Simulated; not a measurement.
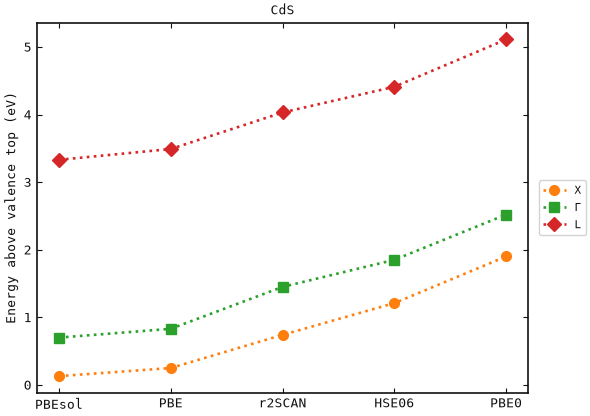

Lowest conduction level at each named k point, counted from the valence-band top at L, by several methods on one cell of rocksalt CdS, space group Fm-3m (No. 225), 2 atoms in the primitive cell; cubic a = 5.506 Å. All runs are with spin-orbit coupling and carry no moments.

Does HSE06 shift these levels rigidly from PBE?

The shifts are +0.96 eV at X, +1.02 eV at Γ and +0.92 eV at L: a spread of 0.10 eV on a mean of 0.97 eV, so one shift describes them well.

How do the methods rank at X?

From low to high: PBEsol 0.13, PBE 0.25, r2SCAN 0.74, HSE06 1.21, PBE0 1.90 eV.

Do the methods agree on which of these conduction levels is lowest?

Yes: all put it at X.

| method | program | X (eV) | Γ (eV) | L (eV) |
| --- | --- | --- | --- | --- |
| PBEsol | unnamed code | 0.13 | 0.70 | 3.33 |
| PBE | unnamed code | 0.25 | 0.83 | 3.49 |
| r2SCAN | unnamed code | 0.74 | 1.45 | 4.03 |
| HSE06 | unnamed code | 1.21 | 1.85 | 4.41 |
| PBE0 | unnamed code | 1.90 | 2.52 | 5.11 |

Settings. PBEsol: built-in PAW, 6×6×6 k mesh, 420 eV cutoff, Fermi-Dirac smearing of 0.05 eV. PBE: built-in PAW, 6×6×6 k mesh, 420 eV cutoff, Fermi-Dirac smearing of 0.05 eV. r2SCAN: built-in PAW, 6×6×6 k mesh, 500 eV cutoff, Fermi-Dirac smearing of 0.05 eV. HSE06: built-in PAW, 4×4×4 k mesh, 420 eV cutoff, Fermi-Dirac smearing of 0.05 eV. PBE0: built-in PAW, 4×4×4 k mesh, 420 eV cutoff, Fermi-Dirac smearing of 0.05 eV.

These are five of the 7 methods that were run on this cell. The usual form of CdS is wurtzite or zincblende. PBEsol, r2SCAN, HSE06 and PBE0: the PAW data sets were made with another functional. LDA, GGA and most meta-GGA functionals understate gaps. HSE06 and PBE0: the k mesh is coarse, so the values aren't converged, least of all with exact exchange.

Cost: 5 timed runs behind this (inputs of 2 atoms) took 6 to 36 s of wall time each (median 22 s), on 2 threads of various AMD EPYC, Arm Neoverse and Intel Xeon processors, plus one NVIDIA H100 GPU for one of the runs. For example: PBE band structure with spin-orbit coupling, 6 s on 2 threads; HSE06 single point with spin-orbit coupling, 36 s on 2 threads. The times give a sense of scale, and aren't a controlled comparison. The hosts were shared, and the program was a development build.
